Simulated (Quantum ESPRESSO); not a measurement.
## Relaxation of cell and atoms, with input and output: SnS$_{2}$ (part 1 of 3)

The run: relaxation of cell and atoms of SnS$_{2}$ (3 atoms in the cell). Method and program: Kohn-Sham DFT of a periodic cell, rev-vdW-DF2, PseudoDojo 0.4.1 SR PBE standard, no spin polarisation (Quantum ESPRESSO 7.5).

The structure derives from an entry of the Crystallography Open Database.

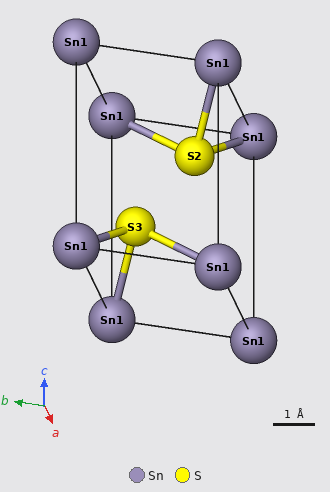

*The structure (ball-and-stick view of the cell of the calculation, seen at an oblique angle; atoms are numbered from 1 in the order of the input).*

Near neighbours in the crystal (not all of them lie inside the picture): Sn has 6 S at 2.56 Å; S has 3 Sn at 2.56 Å.

## Input
```
&CONTROL
  calculation = 'vc-relax'
  prefix = 'pwscf'
  outdir = './tmp'
  pseudo_dir = './pseudo'
  tprnfor = .true.
  tstress = .true.
  disk_io = 'low'
  nstep = 40
  forc_conv_thr = 0.0004
  etot_conv_thr = 1d-05
/
&SYSTEM
  ibrav = 0
  nat = 3
  ntyp = 2
  ecutwfc = 72
  nbnd = 20
  input_dft = 'vdw-df2-b86r'
  occupations = 'smearing'
  smearing = 'fd'
  degauss = 0.00367493
/
&ELECTRONS
  conv_thr = 6d-10
  electron_maxstep = 120
  mixing_beta = 0.5
/
&IONS
  ion_dynamics = 'bfgs'
/
&CELL
  cell_dynamics = 'bfgs'
  press = 0
  press_conv_thr = 0.3
/
ATOMIC_SPECIES
Sn   118.7100 Sn.upf
S     32.0600 S.upf
CELL_PARAMETERS angstrom
   3.6390000000    0.0000000000    0.0000000000
  -1.8195000000    3.1514664444    0.0000000000
   0.0000000000    0.0000000000    5.8680000000
ATOMIC_POSITIONS angstrom
Sn     0.0000000000    0.0000000000    0.0000000000
S      1.8195000002    1.0504888147    4.4010000000
S     -0.0000000002    2.1009776297    1.4670000000
K_POINTS automatic
8 8 5 0 0 0
```

Hardware: 1 thread of Intel Xeon (Sapphire Rapids), 16 GiB of memory available, shared host.

Run as:
```bash
OMP_NUM_THREADS=1 pw.x -in pw.in > pw.out
```

## The program's output
```
This program is part of the open-source Quantum ESPRESSO suite
     for quantum simulation of materials; please cite
         "P. Giannozzi et al., J. Phys.:Condens. Matter 21 395502 (2009);
         "P. Giannozzi et al., J. Phys.:Condens. Matter 29 465901 (2017);
         "P. Giannozzi et al., J. Chem. Phys. 152 154105 (2020);
          URL
     in publications or presentations arising from this work. More details at

     IMPORTANT: XC functional enforced from input :
     Exchange-correlation= VDW-DF2-B86R
                           (   1   4  26   0   2   0   0)
     Any further DFT definition will be discarded
     Please, verify this is what you really want

     Message from routine setup:
     using ibrav=0 with symmetry is DISCOURAGED, use correct ibrav instead

     G-vector sticks info
     --------------------
     sticks:   dense  smooth     PW     G-vecs:    dense   smooth      PW
     Sum         931     931    265                37493    37493    5769

     Using Slab Decomposition

     bravais-lattice index     =            0
     lattice parameter (alat)  =       6.8767  a.u.
     unit-cell volume          =     454.1313 (a.u.)^3
     number of atoms/cell      =            3
     number of atomic types    =            2
     number of electrons       =        26.00
     number of Kohn-Sham states=           20
     kinetic-energy cutoff     =      72.0000  Ry
     charge density cutoff     =     288.0000  Ry
     scf convergence threshold =      6.0E-10
     mixing beta               =       0.5000
     number of iterations used =            8  plain     mixing
     energy convergence thresh.=      1.0E-05
     force convergence thresh. =      4.0E-04
     press convergence thresh. =      3.0E-01
     Exchange-correlation= VDW-DF2-B86R
                           (   1   4  26   0   2   0   0)
     nstep                     =           40

     celldm(1)=   6.876713  celldm(2)=   0.000000  celldm(3)=   0.000000
     celldm(4)=   0.000000  celldm(5)=   0.000000  celldm(6)=   0.000000

     crystal axes: (cart. coord. in units of alat)
               a(1) = (   1.000000   0.000000   0.000000 )
               a(2) = (  -0.500000   0.866025   0.000000 )
               a(3) = (   0.000000   0.000000   1.612531 )

     reciprocal axes: (cart. coord. in units 2 pi/alat)
               b(1) = (  1.000000  0.577350 -0.000000 )
               b(2) = (  0.000000  1.154701  0.000000 )
               b(3) = (  0.000000 -0.000000  0.620143 )

     PseudoPot. # 1 for Sn read from file:
     Sn.upf
     Pseudo is Norm-conserving + core correction, Zval = 14.0
     Generated using ONCVPSP code by D. R. Hamann
     Using radial grid of 1628 points,  6 beta functions with:
                l(1) =   0
                l(2) =   0
                l(3) =   1
                l(4) =   1
                l(5) =   2
                l(6) =   2

     PseudoPot. # 2 for S  read from file:
     S.upf
     Pseudo is Norm-conserving + core correction, Zval =  6.0
     Generated using ONCVPSP code by D. R. Hamann
     Using radial grid of 1146 points,  6 beta functions with:
                l(1) =   0
                l(2) =   0
                l(3) =   1
                l(4) =   1
                l(5) =   2
                l(6) =   2

     atomic species   valence    mass     pseudopotential
     Sn               14.00   118.71000     Sn( 1.00)
     S                 6.00    32.06000     S ( 1.00)

     12 Sym. Ops., with inversion, found

   Cartesian axes

     site n.     atom                  positions (alat units)
         1        Sn     tau(   1) = (   0.0000000   0.0000000   0.0000000  )
         2        S      tau(   2) = (   0.5000000   0.2886751   1.2093982  )
         3        S      tau(   3) = (  -0.0000000   0.5773503   0.4031327  )

     number of k points=    40  Fermi-Dirac smearing, width (Ry)=  0.0037
                       cart. coord. in units 2pi/alat
        k(    1) = (   0.0000000   0.0000000   0.0000000), wk =   0.0062500
        k(    2) = (   0.0000000   0.0000000   0.1240286), wk =   0.0125000
        k(    3) = (   0.0000000   0.0000000   0.2480573), wk =   0.0125000
        k(    4) = (   0.0000000   0.1443376   0.0000000), wk =   0.0375000
        k(    5) = (   0.0000000   0.1443376   0.1240286), wk =   0.0375000
        k(    6) = (   0.0000000   0.1443376   0.2480573), wk =   0.0375000
        k(    7) = (   0.0000000   0.2886751   0.0000000), wk =   0.0375000
        k(    8) = (   0.0000000   0.2886751   0.1240286), wk =   0.0375000
        k(    9) = (   0.0000000   0.2886751   0.2480573), wk =   0.0375000
        k(   10) = (   0.0000000   0.4330127   0.0000000), wk =   0.0375000
        k(   11) = (   0.0000000   0.4330127   0.1240286), wk =   0.0375000
        k(   12) = (   0.0000000   0.4330127   0.2480573), wk =   0.0375000
        k(   13) = (   0.0000000  -0.5773503   0.0000000), wk =   0.0187500
        k(   14) = (   0.0000000  -0.5773503   0.1240286), wk =   0.0375000
        k(   15) = (   0.0000000  -0.5773503   0.2480573), wk =   0.0375000
        k(   16) = (   0.1250000   0.2165064   0.0000000), wk =   0.0375000
        k(   17) = (   0.1250000   0.2165064   0.1240286), wk =   0.0750000
        k(   18) = (   0.1250000   0.2165064   0.2480573), wk =   0.0750000
        k(   19) = (   0.1250000   0.3608439   0.0000000), wk =   0.0750000
        k(   20) = (   0.1250000   0.3608439   0.1240286), wk =   0.0750000
        k(   21) = (   0.1250000   0.3608439   0.2480573), wk =   0.0750000
        k(   22) = (   0.1250000   0.5051815   0.0000000), wk =   0.0750000
        k(   23) = (   0.1250000   0.5051815   0.1240286), wk =   0.0750000
        k(   24) = (   0.1250000   0.5051815   0.2480573), wk =   0.0750000
        k(   25) = (   0.2500000   0.4330127   0.0000000), wk =   0.0375000
        k(   26) = (   0.2500000   0.4330127   0.1240286), wk =   0.0750000
        k(   27) = (   0.2500000   0.4330127   0.2480573), wk =   0.0750000
        k(   28) = (   0.2500000   0.5773503   0.0000000), wk =   0.0375000
        k(   29) = (   0.2500000   0.5773503   0.1240286), wk =   0.0750000
        k(   30) = (   0.2500000   0.5773503   0.2480573), wk =   0.0750000
        k(   31) = (   0.0000000   0.1443376  -0.1240286), wk =   0.0375000
        k(   32) = (   0.0000000   0.1443376  -0.2480573), wk =   0.0375000
        k(   33) = (   0.0000000   0.2886751  -0.1240286), wk =   0.0375000
        k(   34) = (   0.0000000   0.2886751  -0.2480573), wk =   0.0375000
        k(   35) = (   0.0000000   0.4330127  -0.1240286), wk =   0.0375000
        k(   36) = (   0.0000000   0.4330127  -0.2480573), wk =   0.0375000
        k(   37) = (  -0.1250000   0.3608439  -0.1240286), wk =   0.0750000
        k(   38) = (  -0.1250000   0.3608439  -0.2480573), wk =   0.0750000
        k(   39) = (  -0.1250000   0.5051815  -0.1240286), wk =   0.0750000
        k(   40) = (  -0.1250000   0.5051815  -0.2480573), wk =   0.0750000

     Dense  grid:    37493 G-vectors     FFT dimensions: (  40,  40,  60)

     Initial potential from superposition of free atoms

     starting charge      25.9984, renormalised to      26.0000

     %%%%%%%%%%%%%%%%%%%%%%%%%%%%%%%%%%%%%%%%%%%%%%%%%%%%%%%%%%%%%%%%%%%%%%%%
     %                                                                      %
     % You are using vdW-DF, which was implemented by the Thonhauser group. %
     % Please cite the following two papers that made this development      %
     % possible and the two reviews that describe the various versions:     %
     %                                                                      %
     %   T. Thonhauser et al., PRL 115, 136402 (2015).                      %
     %   T. Thonhauser et al., PRB 76, 125112 (2007).                       %
     %   K. Berland et al., Rep. Prog. Phys. 78, 066501 (2015).             %
     %   D.C. Langreth et al., J. Phys.: Condens. Matter 21, 084203 (2009). %
     %                                                                      %
     % If you are calculating stress with vdW-DF, please also cite:         %
     %                                                                      %
     %   R. Sabatini et al., J. Phys.: Condens. Matter 24, 424209 (2012).   %
     %                                                                      %
     %%%%%%%%%%%%%%%%%%%%%%%%%%%%%%%%%%%%%%%%%%%%%%%%%%%%%%%%%%%%%%%%%%%%%%%%

     %%%%%%%%%%%%%%%%%%%%%%%%%%%%%%%%%%%%%%%%%%%%%%%%%%%%%%%%%%%%%%%%%%%%%%%%
     %                                                                      %
     %  vdW-DF NEWS:                                                        %
     %                                                                      %
     %  * vdW-DF3 is now available. DOI: 10.1021/acs.jctc.0c00471           %
     %    use with input_dft = 'vdW-DF3-opt1' or 'vdW-DF3-opt2'             %
     %                                                                      %
     %  * Unscreened and range-separated hybrid vdW-DF-cx functionals       %
     %    DOI: 10.1063/1.4986522 and 10.1088/1361-648X/ac2ad2               %
     %    use with input_dft = 'vdW-DF-cx0'    and 'vdW-DF-ahcx'            %
     %  * Unscreened and range-separated hybrid vdW-DF2-b86r functionals    %
     %    DOI: 10.1063/1.4986522 and DOI: 10.1103/PhysRevX.12.041003        %
     %    use with input_dft = 'vdW-DF2-br0' and 'vdW-DF2-ahbr'             %
     %                                                                      %
     %%%%%%%%%%%%%%%%%%%%%%%%%%%%%%%%%%%%%%%%%%%%%%%%%%%%%%%%%%%%%%%%%%%%%%%%

     Starting wfcs are   17 randomized atomic wfcs +    3 random wfcs

     Self-consistent Calculation

     iteration #  1     ecut=    72.00 Ry     beta= 0.50
     Davidson diagonalization with overlap
     ethr =  1.00E-02,  avg # of iterations =  5.4

     Threshold (ethr) on eigenvalues was too large:
     Diagonalizing with lowered threshold

     Davidson diagonalization with overlap
     ethr =  4.66E-04,  avg # of iterations =  2.6

     total energy              =    -201.82283595 Ry
     estimated scf accuracy    <       0.12024653 Ry

     iteration #  2     ecut=    72.00 Ry     beta= 0.50
     Davidson diagonalization with overlap
     ethr =  4.62E-04,  avg # of iterations =  2.2

     total energy              =    -201.84708685 Ry
     estimated scf accuracy    <       0.02281538 Ry

     iteration #  3     ecut=    72.00 Ry     beta= 0.50
     Davidson diagonalization with overlap
     ethr =  8.78E-05,  avg # of iterations =  4.0

     total energy              =    -201.85228572 Ry
     estimated scf accuracy    <       0.00315529 Ry

     iteration #  4     ecut=    72.00 Ry     beta= 0.50
     Davidson diagonalization with overlap
     ethr =  1.21E-05,  avg # of iterations =  4.8

     total energy              =    -201.85266670 Ry
     estimated scf accuracy    <       0.00037092 Ry

     iteration #  5     ecut=    72.00 Ry     beta= 0.50
     Davidson diagonalization with overlap
     ethr =  1.43E-06,  avg # of iterations =  4.5

     total energy              =    -201.85268035 Ry
     estimated scf accuracy    <       0.00000730 Ry

     iteration #  6     ecut=    72.00 Ry     beta= 0.50
     Davidson diagonalization with overlap
     ethr =  2.81E-08,  avg # of iterations =  2.7

     total energy              =    -201.85268344 Ry
     estimated scf accuracy    <       0.00000041 Ry

     iteration #  7     ecut=    72.00 Ry     beta= 0.50
     Davidson diagonalization with overlap
     ethr =  1.59E-09,  avg # of iterations =  2.8

     total energy              =    -201.85268355 Ry
     estimated scf accuracy    <       0.00000004 Ry

     iteration #  8     ecut=    72.00 Ry     beta= 0.50
     Davidson diagonalization with overlap
     ethr =  1.45E-10,  avg # of iterations =  2.9

     total energy              =    -201.85268355 Ry
     estimated scf accuracy    <          3.8E-09 Ry

     iteration #  9     ecut=    72.00 Ry     beta= 0.50
     Davidson diagonalization with overlap
     ethr =  1.48E-11,  avg # of iterations =  2.4

     End of self-consistent calculation

          k = 0.0000 0.0000 0.0000 (  4685 PWs)   bands (ev):

   -14.2862 -14.2862 -14.2364 -14.2104 -14.2104  -7.1702  -5.0615   1.0057
     6.0802   6.0802   6.3618   6.3618   6.7463   8.5593  10.3573  12.1019
    12.1019  15.6423  16.2376  16.2377

          k = 0.0000 0.0000 0.1240 (  4698 PWs)   bands (ev):

   -14.2862 -14.2862 -14.2363 -14.2104 -14.2104  -7.1156  -5.1911   1.3252
     5.9883   6.0420   6.0420   6.4183   6.4183   9.1054  10.3866  12.0048
    12.0048  15.6617  15.9934  15.9934

          k = 0.0000 0.0000 0.2481 (  4698 PWs)   bands (ev):

   -14.2862 -14.2862 -14.2362 -14.2104 -14.2104  -7.0136  -5.4065   1.9782
     4.9372   5.9974   5.9974   6.4929   6.4929   9.6800  10.4267  11.8569
    11.8569  15.4961  15.6959  15.6959

          k = 0.0000 0.1443 0.0000 (  4684 PWs)   bands (ev):

   -14.2956 -14.2761 -14.2291 -14.2174 -14.2104  -6.9928  -4.9387   1.0526
     4.7540   5.5439   5.7194   6.5775   6.7343   9.3766  11.0447  11.8798
    12.4086  15.0744  15.8687  16.4148

          k = 0.0000 0.1443 0.1240 (  4683 PWs)   bands (ev):

   -14.2956 -14.2761 -14.2291 -14.2174 -14.2104  -6.9386  -5.0628   1.3101
     4.8354   5.6227   5.6740   6.2419   6.4669   9.4441  11.1414  12.0488
    12.4931  14.9995  15.5171  16.0622

          k = 0.0000 0.1443 0.2481 (  4693 PWs)   bands (ev):
```

Time and hardware: the rev-vdW-DF2 cell relaxation behind this (3 atoms in its input) needed 8.3 min of wall time on one thread of Intel Xeon Platinum 8488C (Sapphire Rapids). The machine was shared, so the time is rough.
